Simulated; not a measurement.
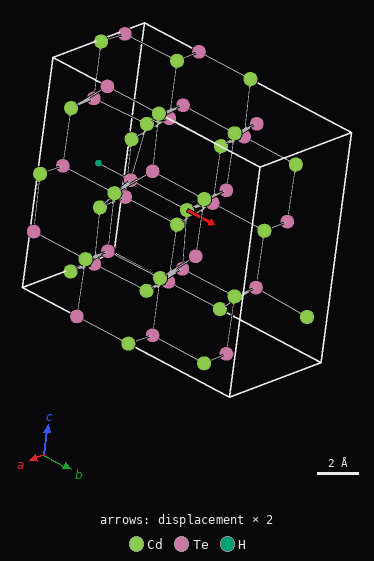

A relaxation of a defect cell of composition Cd16Te16H (cell charge +1). The starting structure is drawn; red arrows show the displacements, magnified 2 times.

Style: ball-and-stick. Shown: the cell of the calculation (origin shifted), slightly off an axis.

Case: H interstitial, charge +1, atoms relaxed at the host's cell.

Theory: DFT PBE, scalar-relativistic, plane waves, PAW.

Input file:
```yaml
crystal:
  lattice:
    - [6.6192623098, -6.6192623098, 6.6192623098]
    - [-6.6192623098, 6.6192623098, 6.6192623098]
    - [-6.6192623098, -6.6192623098, -6.6192623098]
  atoms:
    - { symbol: Cd, position: [0.250963949, -0.0003300802, 0.7496410792] }
    - { symbol: Cd, position: [0.5014036351, -0.0025259863, 0.5003919921] }
    - { symbol: Cd, position: [0.737517612, -0.012005842, 0.2352548788] }
    - { symbol: Cd, position: [0.0015927209, 0.2535523665, 0.7641267378] }
    - { symbol: Cd, position: [0.2674274332, 0.2526972295, 0.5026911105] }
    - { symbol: Cd, position: [0.0013455331, -0.0025163549, 0.0004330499] }
    - { symbol: Cd, position: [0.7510450786, 0.502718137, 0.7489925553] }
    - { symbol: Cd, position: [0.5024105576, 0.2540082242, 0.2516495742] }
    - { symbol: Cd, position: [0.7524519514, 0.2539570799, 0.0015113489] }
    - { symbol: Cd, position: [0.0014557708, 0.4858586321, 0.5004545723] }
    - { symbol: Cd, position: [0.5001305014, 0.7528474111, 0.7504450209] }
    - { symbol: Cd, position: [0.2499555738, 0.5027256695, 0.2501842885] }
    - { symbol: Cd, position: [0.7525350155, 0.7498207647, 0.4990308306] }
    - { symbol: Cd, position: [0.501228461, 0.4973886215, 0.0002718825] }
    - { symbol: Cd, position: [0.0021621936, 0.7521773145, 0.2525332695] }
    - { symbol: Cd, position: [0.2512546486, 0.7527905438, -0.0007957925] }
    - { symbol: Te, position: [0.2514152943, -0.0029069614, 0.4972439765] }
    - { symbol: Te, position: [0.4986844869, 0.0020742287, 0.250864505] }
    - { symbol: Te, position: [0.7518369915, 0.0020991464, -0.0021733687] }
    - { symbol: Te, position: [0.0024082178, 0.2142089846, 0.5011209723] }
    - { symbol: Te, position: [0.2507170601, 0.2515922743, 0.2473623007] }
    - { symbol: Te, position: [0.007154655, 0.0007441126, 0.7552141989] }
    - { symbol: Te, position: [0.7528087362, 0.5003334075, 0.5003307237] }
    - { symbol: Te, position: [0.5006933735, 0.2486999496, -0.000157706] }
    - { symbol: Te, position: [0.7482110992, 0.2516044702, 0.7498502169] }
    - { symbol: Te, position: [0.0012226051, 0.5003283913, 0.2518100884] }
    - { symbol: Te, position: [0.5017667798, 0.749189471, 0.5003180212] }
    - { symbol: Te, position: [0.2542937955, 0.5045842241, 0.0028010479] }
    - { symbol: Te, position: [0.7523967009, 0.7459492571, 0.2499036253] }
    - { symbol: Te, position: [0.503631182, 0.5045300215, 0.7533005108] }
    - { symbol: Te, position: [0.0011618384, 0.7491851032, 0.0008379576] }
    - { symbol: Te, position: [0.2498714732, 0.7489978946, 0.7489861312] }
    - { symbol: H, position: [-0.0007760039, 0.0570179333, 0.4997725679] }
  host:
    lattice:
      - [0.0, 3.3096311549, 3.3096311549]
      - [3.3096311549, 0.0, 3.3096311549]
      - [3.3096311549, 3.3096311549, 0.0]
    atoms:
      - { symbol: Cd, position: [0.0, 0.0, 0.0] }
      - { symbol: Te, position: [0.25, 0.25, 0.25] }
total_charge: 1
basis:
  ecutwfc: 420
  xc_grid: 2
kpoints:
  mp_grid: { grid: [2, 2, 2], shift: [0.5, 0.5, 0.5] }
hamiltonian:
  xc: pbe
scf:
  occupations: { method: gaussian, width: 0.01 }
output:
  forces: true
  stress: false
  eigenvalues: true
  charged_corrections:
    defect_position: [0.0, 0.0, 0.5]
    epsilon: [[12.6022, 0.0, 0.0], [0.0, 12.6022, 0.0], [0.0, 0.0, 12.6022]]
  write_density: true
  write_potential: true
  elf: true
  volumetric_format: npy
relax:
  adjacent_minimum: "off"
  f_tol: 0.025
  max_steps: 45
```

Run as
```bash
dft run input.yaml --threads 4 --pin off --max-ram 10240MiB --backend cpu --events-out ev --progress --plain --runs-dir out
```

### Which element moves most?

Cadmium: up to 0.84 Å, against 0.12 Å for hydrogen.

### What did the optimiser do to the structure, and how much energy did it gain?

Over 5 geometry steps the energy falls by 0.521 eV per cell of the calculation. Largest force component: 0.63 eV/Å at the start, 0.017 eV/Å at the end. The largest move is that of Cd10, 0.84 Å along +b. Largest moves by element: Cd 0.84 Å, H 0.12 Å, Te 0.09 Å. The cell stays as it was. Some distances before and after: Cd10–Te20 3.121 → 3.944 Å, Cd10–Te23 2.910 → 2.782 Å, Te20–H33 1.785 → 1.675 Å, Cd4–Te20 2.900 → 2.972 Å. Among the angles between lasting bonds that change: Cd1–Te32–Cd10 112.8° → 94.4°, Cd10–Te23–Cd13 112.5° → 94.4°, Te23–Cd10–Te26 106.1° → 119.1°. Cost: 3.5 min on 4 threads of Intel(R) Xeon(R) 6975P-C (Granite Rapids), with other jobs on the host, peak memory 6.7 GiB.

Limits of the set-up: the cell is charged, on a uniform background, and energies carry no finite-size correction.
